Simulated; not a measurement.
System: AlN, space group P6_3mc (No. 186).

The given structure:
```
CELL_PARAMETERS angstrom
3.13024 0.00000 0.00000
-1.56512 2.71087 0.00000
0.00000 0.00000 5.01798
ATOMIC_POSITIONS crystal
Al 0.33333 0.66667 0.00173
Al 0.66667 0.33333 0.50173
N 0.33333 0.66667 0.38327
N 0.66667 0.33333 0.88327
```

Calculation: all atoms of one element of a crystal moved along a line, all else fixed, by plane-wave density functional theory with PAW datasets, free energies less that of the undisturbed cell; scalar-relativistic. Level: PBE, no spin polarisation.

wave cutoff 420 eV; k mesh 12×12×6; occupations Gaussian; smearing width 0.05 eV; k shift (0, 0, 0) (mesh steps); start relaxed; moved element Al; direction (−0.8227, −0.475, −0.3124) (Cartesian unit vector).

What does the calculation give for the energy change and force along the direction (sum over moved atoms) against displacement? The displacement takes the values −0.1000, −0.0750, −0.0500, −0.0250, 0.0000, 0.0250, 0.0500, 0.0750, 0.0875, 0.1000 Å.

The energy rises on both sides of the starting structure, which is therefore a minimum along this path. The energy change is 0.1327 eV/cell at displacement −0.1000 Å and 0.1493 eV/cell at 0.1000 Å; the lowest computed point is at displacement 0.0000 Å (0.0000 eV/cell). The force along the direction (sum over moved atoms) falls from 2.59 eV/Å at displacement −0.1000 Å to −3.09 eV/Å at 0.1000 Å, and changes sign near 0.000 Å. The harmonic force constant k (E = k x²/2 near the start) is 28 eV/Å².

```csv
displacement (Å),energy change (eV/cell),force along the direction (sum over moved atoms) (eV/Å)
-0.1000,0.1327,2.59
-0.0750,0.0756,1.98
-0.0500,0.0340,1.34
-0.0250,0.0086,0.69
0.0000,0.0000,0.00
0.0250,0.0089,-0.72
0.0500,0.0361,-1.47
0.0750,0.0826,-2.26
0.0875,0.1134,-2.67
0.1000,0.1493,-3.09
```

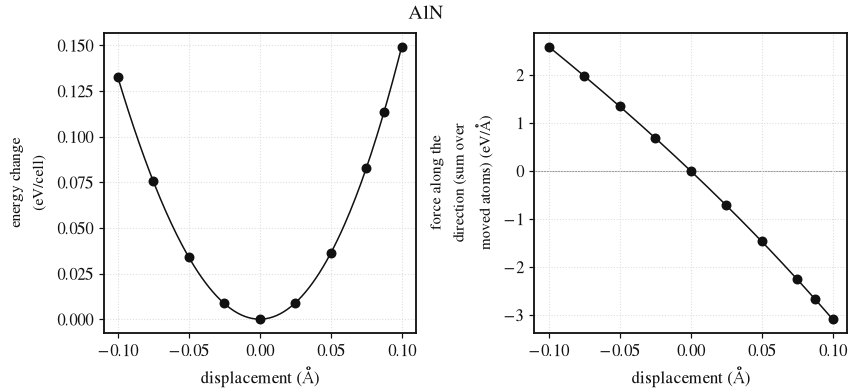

Run times: 10 of the runs behind this (PBE single point; inputs of 4 atoms) needed 5.7 to 16 s of wall time each (median 12 s), on one thread of Arm Neoverse V1. Launch command: `dft run input.yaml --threads 1 --pin off --max-ram 2560MiB --backend cpu --events-out ev --progress --plain --runs-dir out`. The hosts were shared, so the times are rough. The program was a development build.
